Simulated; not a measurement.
The structure in question:

```
CELL_PARAMETERS angstrom
3.52146 0.00000 0.00000
0.00000 6.38947 0.00000
0.00000 0.00000 34.38516
ATOMIC_POSITIONS crystal
Te 0.50000 0.20158 0.43972
Te 0.00000 0.70927 0.45775
W 0.00000 0.10346 0.49698
W 0.50000 0.45925 0.50302
Te 0.50000 0.85344 0.54225
Te 0.00000 0.36113 0.56028
```

**What crystal do these data define?**

It has the composition Te2W. The cell has 6 atoms, namely 4 Te, 2 W. About every Te there are three W in a trigonal pyramidal arrangement at 2.71 to 2.86 Å. W bonds to six Te and two W (2.71 to 2.86 Å to Te, 2.88 Å to W). Some metal-metal contacts may not be counted. The contacts within bonding distance build Te2W layers parallel to (001).

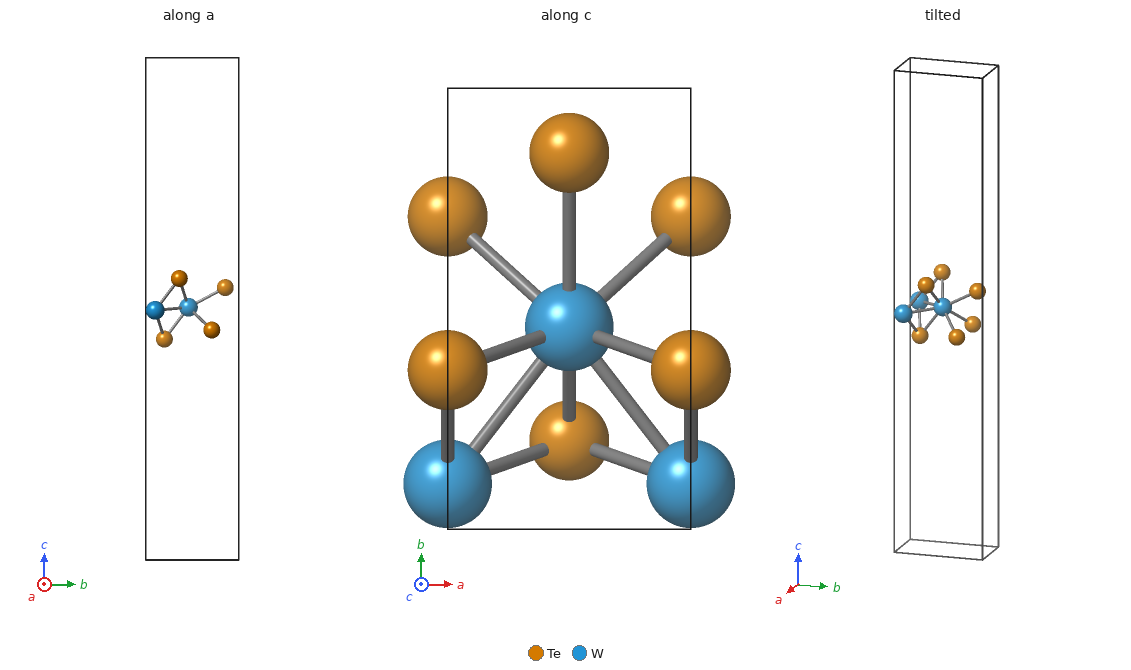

Ball-and-stick drawing of the structure, looking along the a axis, along the c axis and slightly off an axis. The lines enclose the simulation cell; boundary atoms appear with their images.

It goes back to a structure based on an entry of the Crystallography Open Database, from which a slab or single sheet was cut. The cell was then strained or its atoms displaced on purpose. The atoms were relaxed in a fixed cell with the program, DFT PBE+D3(BJ), scalar-relativistic, plane waves, PAW.

The PBE+D3(BJ) relaxation behind this (6 atoms in its input) needed 62 s on 4 threads of Intel Xeon 6975P-C (Granite Rapids), with a peak memory of 2 GiB. Launch command: `dft run input.yaml --threads 4 --pin off --max-ram 10240MiB --backend cpu --events-out ev --progress --plain --runs-dir out`. The host was shared with other jobs. The program was a development build.
